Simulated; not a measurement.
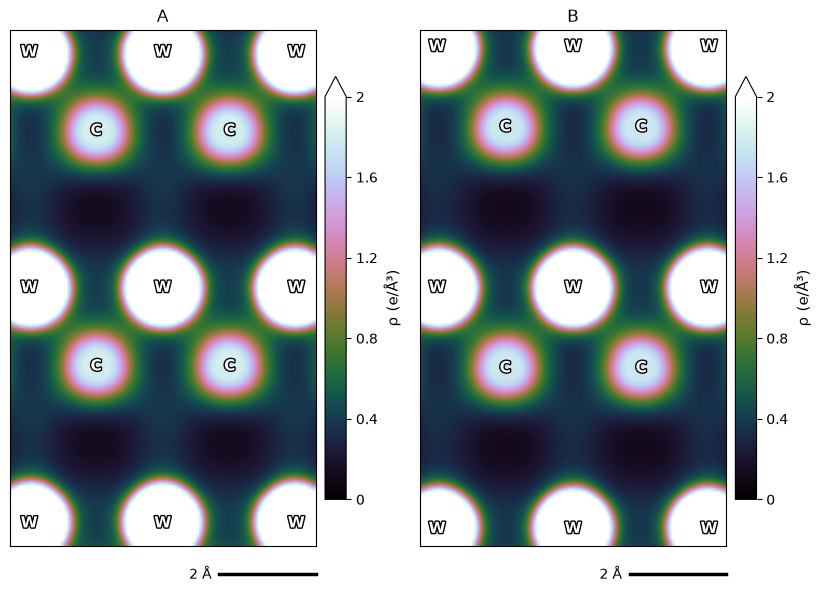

WC. The valence charge density (pseudo) of two cells that differ in size, on the (110) plane of each (indices in the axes of the calculation cell), at one length scale and on one colour scale; one has 9.6 and the other 10.2 Å³ an atom.

Computed with DFT PBE, scalar-relativistic, plane waves, PAW.

**Which is the denser cell? Describe the effect of the change.**

Panel A is the smaller cell, by 6 % in volume. From the larger cell to the smaller, the shortest W–W contact goes from 2.82 to 2.77 Å, and the density at its midpoint from 0.38 to 0.4 e/Å³; W–C goes from 2.19 to 2.14 Å, and the density at its midpoint from 0.68 to 0.74 e/Å³; the pressure goes from 12 to 44 GPa.

Run times: of two timed runs behind this (PBE fixed-volume relaxation), the shorter needed 40 s of wall time and the longer 41 s, on one thread of Arm Neoverse V1. Shared hosts; development build.
